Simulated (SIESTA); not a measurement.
**HgTe: 7 runs along one coordinate**

System: HgTe (F-43m, 2 atoms in the cell).
Method: Kohn-Sham DFT of a periodic cell, PBEsol, PseudoDojo 0.4 standard, converted to PSML, no spin polarisation (SIESTA 5.4.2).

The 7 runs differ only in the geometry, by an even scaling of the cell at fixed fractional positions. The structure derives from an entry of the Crystallography Open Database.

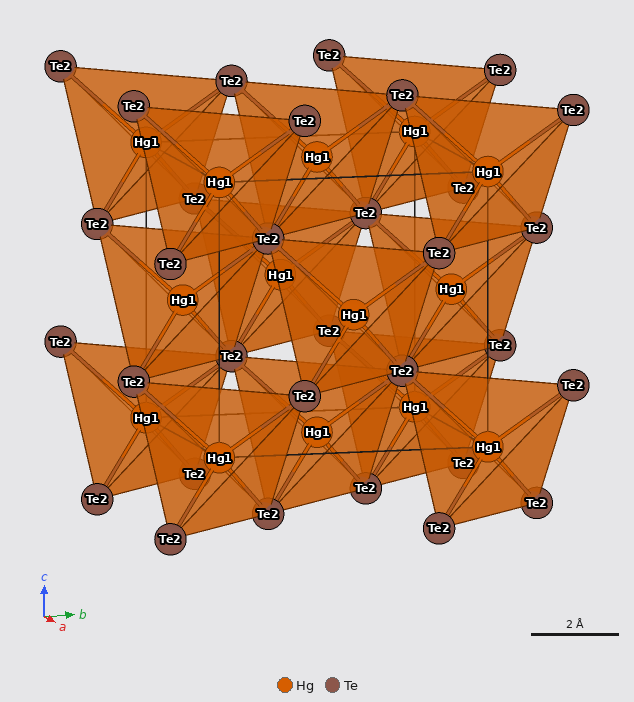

Figure 1. The structure of run 4 (polyhedral view of the cell 4 times as large as that of the calculation, set on its symmetry axes, seen slightly off an axis; polyhedra are completed across the faces of the cell; atoms are numbered from 1 in the order of the input).

**Input of run 4**
```
SystemName                      Coloradoite
SystemLabel                     HgTe
NumberOfSpecies                 2
NumberOfAtoms                   2
%block ChemicalSpeciesLabel
  1  80 Hg
  2  52 Te
%endblock ChemicalSpeciesLabel

LatticeConstant                 1.0 Ang
%block LatticeVectors
     0.0000000000     3.2145000000     3.2145000000
     3.2145000000     0.0000000000     3.2145000000
     3.2145000000     3.2145000000     0.0000000000
%endblock LatticeVectors
AtomicCoordinatesFormat         Fractional
%block AtomicCoordinatesAndAtomicSpecies
     0.0000000000     0.0000000000     0.0000000000  1  Hg
     0.7500000000     0.7500000000     0.7500000000  2  Te
%endblock AtomicCoordinatesAndAtomicSpecies

%block kgrid.MonkhorstPack
    7   0   0  0.0
    0   7   0  0.0
    0   0   7  0.0
%endblock kgrid.MonkhorstPack
XC.Functional                   GGA
XC.Authors                      PBEsol
PAO.BasisSize                   DZP
PAO.EnergyShift                 0.003 Ry
Mesh.Cutoff                     800 Ry
OccupationFunction              FD
ElectronicTemperature           0.05 eV
MaxSCFIterations                120
SCF.MustConverge                false
SCF.Mixer.Method                Pulay
SCF.Mixer.Weight                0.25
SCF.Mixer.History               8
SCF.DM.Tolerance                5.0e-05
SCF.H.Tolerance                 1.0e-03 eV
WriteForces                     true
Charge.Mulliken                 end
BandLinesScale                  ReciprocalLatticeVectors
%block BandLines
    1    0.000000   0.000000   0.000000  \Gamma
   12    0.500000   0.000000   0.500000  X
    6    0.500000   0.250000   0.750000  W
    4    0.375000   0.375000   0.750000  K
   13    0.000000   0.000000   0.000000  \Gamma
   11    0.500000   0.500000   0.500000  L
    8    0.625000   0.250000   0.625000  U
    4    0.500000   0.250000   0.750000  W
    9    0.500000   0.500000   0.500000  L
    8    0.375000   0.375000   0.750000  K
    1    0.625000   0.250000   0.625000  U
    4    0.500000   0.000000   0.500000  X
%endblock BandLines
%block PAO.Basis
  Hg 5
  n=5 0 2
    2.588 0.000
  n=6 0 2
    5.681 0.000
  n=5 1 2
    3.064 0.000
  n=6 1 1
    5.681
  n=5 2 2
    4.967 0.000
  Te 4
  n=5 0 2
    5.613 0.000
  n=5 1 2
    7.253 0.000
  n=4 2 2
    3.260 0.000
  n=5 2 1
    7.253
%endblock PAO.Basis
```

Command:
```bash
siesta HgTe.fdf > HgTe.out 2>&1
```

Lattice vectors (Å) and fractional positions of run 4:
```
   0.000000    3.214500    3.214500
   3.214500    0.000000    3.214500
   3.214500    3.214500    0.000000
Hg  0.000000  0.000000  0.000000
Te  0.750000  0.750000  0.750000
```

Run 3 has the same physical settings and fractional positions; its lattice vectors (Å) are:
```
   0.000000    3.192926    3.192926
   3.192926    0.000000    3.192926
   3.192926    3.192926    0.000000
```

**Results, with one run withheld**

| run | volume per atom (Å³) | free energy per atom, from the lowest run given (meV) | pressure (GPa) |
| --- | --- | --- | --- |
| 1 | 31.223 | 65.91 | 6.53 |
| 2 | 31.887 | 42.05 | 5.00 |
| 3 | 32.551 | ? | ? |
| 4 | 33.215 | 11.72 | 2.48 |
| 5 | 33.880 | 3.66 | 1.41 |
| 6 | 34.544 | 0.00 | 0.39 |
| 7 | 35.208 | 0.60 | −0.47 |

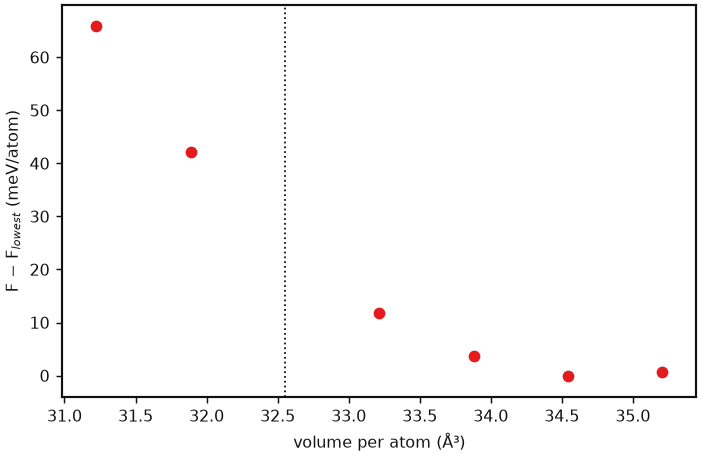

Figure 2. Free energy per atom of the runs given; the dotted line marks run 3.

Estimate the energy of run 3 from the others.

A cubic polynomial in V^(−2/3) (the Birch–Murnaghan form), fitted to the 6 runs given, misses them by at most 0.14 meV per atom. With x = V^(−2/3) − 0.09666 Å⁻², it reads F = 10.659 + 7598.4 x + 1.3319e+06 x² − 6.9144e+05 x³ (meV per atom). At run 3 it gives 24.24 meV per atom, and the run itself gives 24.29. The slope of the fit gives a pressure −dF/dV of 3.67 GPa there, and the run prints 3.62 GPa. The two needn't agree exactly: the fit is approximate, and the printed stress is taken on a finite basis. The fit has its minimum at 34.802 Å³ per atom, where V d²F/dV² gives 48.2 GPa: the bulk modulus at this level, since symmetry fixes the shape and the positions.

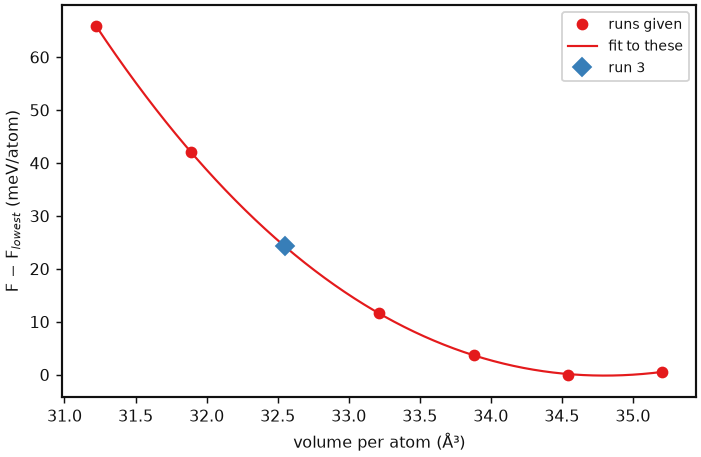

Figure 3. The fit and the withheld run.

**Some lines of the output (run 3)**
```
[...]
outcell: Cell volume (Ang**3)        :     65.1023
stepf: Fermi-Dirac step function
siesta: Etot    =     -7355.620021
siesta: FreeEng =     -7355.623888
        iscf     Eharris(eV)        E_KS(eV)     FreeEng(eV)     dDmax    Ef(eV) dHmax(eV)
siesta: E_KS(eV) =            -7379.2097
siesta: E_KS - E_eggbox =     -7379.2097
siesta: Etot    =     -7379.209664
siesta: FreeEng =     -7379.210360
siesta:         Fermi =      -3.030438
siesta: Cell volume =         65.102304 Ang**3
    Orbital volume contribution        =           1.376727 eV
```

Notes: Points of doubt noted for this run: mulliken charges of long orbitals; valence orbitals made in semicore potential. Spin–orbit coupling is left out, which matters for Hg. With a small basis of atomic orbitals these values can differ much from converged plane-wave results.

Wall time of the runs with 2 atoms in the input: PBEsol single point (6 runs), 19 to 24 s each on one thread of Arm Neoverse V2; PBEsol band structure, 30 s on one thread of Intel Xeon Platinum 8375C (Ice Lake). The times give a sense of scale, and aren't a controlled comparison. The hosts were shared, so the times are rough.
